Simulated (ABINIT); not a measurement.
**Optical-spectrum calculation of MgS (part 1 of 2)**

- system: MgS (Fm-3m, 2 atoms in the cell)
- method: Kohn-Sham DFT of a periodic cell, LDA, PseudoDojo NC SR LDA v0.4.1 standard, no spin polarisation (ABINIT 10.8.3)

The structure derives from an entry of the Crystallography Open Database.

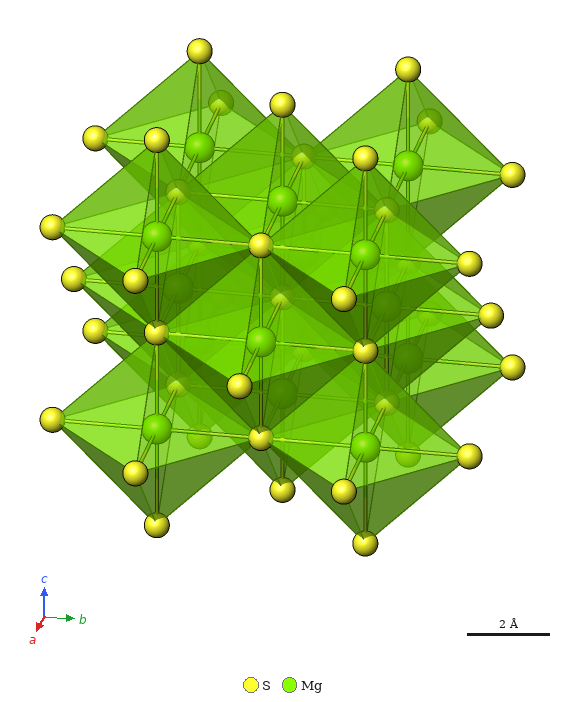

The structure (polyhedral view of the cell 4 times as large as that of the calculation, set on its symmetry axes, seen at an oblique angle; polyhedra are completed across the faces of the cell). An atom can appear more than once, as a periodic image.

### Results in brief

- outcome: converged
- space group (tolerance 0.01 Å): Fm-3m (225)
- electrons treated: 16
- free energy: −1917.0132 eV
- Fermi energy: 4.074 eV
- pressure: −3.30 GPa
- largest force (length of the vector): under 0.001 eV/Å
- hardware: 1 thread of Intel Xeon (Sapphire Rapids), 64 GiB of memory available, shared host
- wall time: 65 s
- peak memory: 0.8 GiB

### Input
```
ndtset 3

pp_dirpath "./"
pseudos "S.upf, Mg.upf"

acell 6.9528480039 6.9528480039 6.9528480039
rprim
     0.0000000000     0.7071067812     0.7071067812
     0.7071067812     0.0000000000     0.7071067812
     0.7071067812     0.7071067812     0.0000000000
ntypat 2
znucl 16 12
natom 2
typat 1 2
xred
            1/2            1/2            1/2
            0.0            0.0            0.0

ecut 1088.455450 eV

ngkpt 6 6 6
nshiftk 4
shiftk
     0.5000000000     0.5000000000     0.5000000000
     0.5000000000     0.0000000000     0.0000000000
     0.0000000000     0.5000000000     0.0000000000
     0.0000000000     0.0000000000     0.5000000000
istwfk *1

ixc 7

occopt 1

nstep 80
diemac 6.0

iomode 3
prteig 0
prtebands 0

nband1 8
tolvrs1 1.0e-12
prtden1 1
prtwf1 0
kptopt1 1

iscf2 -2
getden2 1
nband2 18
nbdbuf2 4
tolwfr2 1.0e-12
nstep2 120
prtden2 0
kptopt2 1

optdriver3 8
wfk_task3 "wfk_optics_fullbz"
getwfk3 2
nband3 14
kptopt3 1
prtevk3 1
inclvkb3 2
```

### File optic.abi
```
&FILES
 ddkfile_1 = 'runo_DS3_1_EVK.nc',
 ddkfile_2 = 'runo_DS3_2_EVK.nc',
 ddkfile_3 = 'runo_DS3_3_EVK.nc',
 wfkfile = 'runo_DS3_WFK.nc'
/
&PARAMETERS
 broadening = 0.005512,
 domega = 0.002,
 maxomega = 0.8,
 scissor = 0.018375,
 tolerance = 0.002
/
&COMPUTATIONS
 num_lin_comp = 1,
 lin_comp = 11,
 num_nonlin_comp = 0
/
```

Launch command:
```bash
abinit run.abi > log 2>&1
optic optic.abi > optic.log 2>&1
```

### Log
```
.Version 10.8.3 of ABINIT
 DATASET    1 : space group Fm -3 m (#225); Bravais cF (face-center cubic)
================================================================================
 Values of the parameters that define the memory need for DATASET  1.
     intxc =       0    ionmov =       0      iscf =       7    lmnmax =       6
     lnmax =       6     mgfft =      40  mpssoang =       3    mqgrid =    3001
     natom =       2  nloc_mem =       1    nspden =       1   nspinor =       1
    nsppol =       1      nsym =      48    n1xccc =    2501    ntypat =       2
    occopt =       1   xclevel =       1
       mpw =        2882          nfft =       64000          nkpt =          28
================================================================================
================================================================================

 DATASET    2 : space group Fm -3 m (#225); Bravais cF (face-center cubic)
================================================================================
 Values of the parameters that define the memory need for DATASET  2.
     intxc =       0    ionmov =       0      iscf =      -2    lmnmax =       6
     lnmax =       6     mgfft =      40  mpssoang =       3    mqgrid =    3001
     natom =       2  nloc_mem =       1    nspden =       1   nspinor =       1
    nsppol =       1      nsym =      48    n1xccc =    2501    ntypat =       2
    occopt =       1   xclevel =       1
       mpw =        2882          nfft =       64000          nkpt =          28
================================================================================
================================================================================

 DATASET    3 : space group Fm -3 m (#225); Bravais cF (face-center cubic)
================================================================================
 Values of the parameters that define the memory need for DATASET  3.
     intxc =       0    ionmov =       0      iscf =       7    lmnmax =       6
     lnmax =       6     mgfft =      40  mpssoang =       3    mqgrid =    3001
     natom =       2  nloc_mem =       1    nspden =       1   nspinor =       1
    nsppol =       1      nsym =      48    n1xccc =    2501    ntypat =       2
    occopt =       1   xclevel =       1
       mpw =        2882          nfft =       64000          nkpt =          28
================================================================================
================================================================================

--------------------------------------------------------------------------------
------------- Echo of variables that govern the present computation ------------
--------------------------------------------------------------------------------
 -outvars: echo values of preprocessed input variables --------
            acell      6.9528480039E+00  6.9528480039E+00  6.9528480039E+00 Bohr
              amu      3.20660000E+01  2.43050000E+01
           diemac      6.00000000E+00
             ecut      4.00000000E+01 Hartree
           getden1          0
           getden2          1
           getden3          0
           getwfk1          0
           getwfk2          0
           getwfk3          2
             iscf1          7
             iscf2         -2
             iscf3          7
              ixc           7
           jdtset        1    2    3
         kptrlatt        6   -6    6     -6    6    6     -6   -6    6
          kptrlen      5.89968717E+01
            natom           2
            nband1          8
            nband2         18
            nband3         14
           nbdbuf1          0
           nbdbuf2          4
           nbdbuf3          0
           ndtset           3
            ngfft          40      40      40
             nkpt          28
            nstep1         80
            nstep2        120
            nstep3         80
             nsym          48
           ntypat           2
        optdriver1          0
        optdriver2          0
        optdriver3          8
           prtden1          1
           prtden2          0
           prtden3          1
        prtebands           0
           prteig           0
           prtevk1          0
           prtevk2          0
           prtevk3          1
            prtwf1          0
            prtwf2          1
            prtwf3          1
            rprim      0.0000000000E+00  7.0710678120E-01  7.0710678120E-01
                       7.0710678120E-01  0.0000000000E+00  7.0710678120E-01
                       7.0710678120E-01  7.0710678120E-01  0.0000000000E+00
           shiftk      5.00000000E-01  5.00000000E-01  5.00000000E-01
          spgroup         225
           tolvrs1     1.00000000E-12
           tolvrs2     0.00000000E+00
           tolvrs3     0.00000000E+00
           tolwfr1     0.00000000E+00
           tolwfr2     1.00000000E-12
           tolwfr3     0.00000000E+00
            typat      1  2
         wfk_task1          0
         wfk_task2          0
         wfk_task3          7
           xangst      2.6016499983E+00  2.6016499983E+00  2.6016499983E+00
                       0.0000000000E+00  0.0000000000E+00  0.0000000000E+00
            xcart      4.9164059722E+00  4.9164059722E+00  4.9164059722E+00
                       0.0000000000E+00  0.0000000000E+00  0.0000000000E+00
             xred      5.0000000000E-01  5.0000000000E-01  5.0000000000E-01
                       0.0000000000E+00  0.0000000000E+00  0.0000000000E+00
            znucl       16.00000   12.00000

================================================================================

 chkinp: Checking input parameters for consistency, jdtset=   1.

 chkinp: Checking input parameters for consistency, jdtset=   2.

 chkinp: Checking input parameters for consistency, jdtset=   3.

================================================================================
== DATASET  1 ==================================================================

--- !DatasetInfo
iteration_state: {dtset: 1, }
dimensions: {natom: 2, nkpt: 28, mband: 8, nsppol: 1, nspinor: 1, nspden: 1, mpw: 2882, }
cutoff_energies: {ecut:  40.0, pawecutdg:  -1.0, }
electrons: {nelect:   1.60000000E+01, charge:   0.00000000E+00, occopt:   1.00000000E+00, tsmear:   1.00000000E-02, }
meta: {optdriver: 0, ionmov: 0, optcell: 0, iscf: 7, paral_kgb: 0, }
...

 Exchange-correlation functional for the present dataset will be:
  LDA: Perdew-Wang 92 LSD fit to Ceperley-Alder data - ixc=7
  J.P.Perdew and Y.Wang, PRB 45, 13244 (1992)

 Real(R)+Recip(G) space primitive vectors, cartesian coordinates (Bohr,Bohr^-1):
 R(1)=  0.0000000  4.9164060  4.9164060  G(1)= -0.1017003  0.1017003  0.1017003
 R(2)=  4.9164060  0.0000000  4.9164060  G(2)=  0.1017003 -0.1017003  0.1017003
 R(3)=  4.9164060  4.9164060  0.0000000  G(3)=  0.1017003  0.1017003 -0.1017003
 Unit cell volume ucvol=  2.3766937E+02 bohr^3
 Angles (23,13,12)=  6.00000000E+01  6.00000000E+01  6.00000000E+01 degrees

 getcut: wavevector=  0.0000  0.0000  0.0000  ngfft=  40  40  40
         ecut(hartree)=     40.000   => boxcut(ratio)=   2.02070

--- Pseudopotential description ------------------------------------------------
- pspini: atom type   1  psp file is ./S.upf
  16.00000   6.00000  180309                  znucl, zion, pspdat
12 -1012 2 -1 1132                            pspcod,pspxc,lmax,lloc,mmax
     nproj     2     2     2

- pspini: atom type   2  psp file is ./Mg.upf
  12.00000  10.00000  180309                  znucl, zion, pspdat
12 -1012 1 -1 1510                            pspcod,pspxc,lmax,lloc,mmax
     nproj     2     2     0

   2.86110328E+02                                ecore*ucvol(ha*bohr**3)
--------------------------------------------------------------------------------

================================================================================

--- !BeginCycle
iteration_state: {dtset: 1, }
solver: {iscf: 7, nstep: 80, nline: 4, wfoptalg: 0, }
tolerances: {tolvrs: 1.00E-12, }
...

     iter   Etot(hartree)      deltaE(h)  residm     vres2
 ETOT  1  -70.385384445542    -7.039E+01 7.299E-01 1.362E+02
 ETOT  2  -70.445906996093    -6.052E-02 1.851E-06 2.130E+01
 ETOT  3  -70.448923530799    -3.017E-03 2.657E-05 1.695E-01
 ETOT  4  -70.448936218577    -1.269E-05 1.275E-07 1.782E-03
 ETOT  5  -70.448936656225    -4.376E-07 1.893E-08 4.248E-04
 ETOT  6  -70.448936747809    -9.158E-08 1.279E-09 2.323E-06
 ETOT  7  -70.448936748369    -5.604E-10 1.106E-11 3.331E-08
 ETOT  8  -70.448936748381    -1.191E-11 1.630E-13 4.156E-11
 ETOT  9  -70.448936748372     9.194E-12 1.161E-16 7.445E-13
```
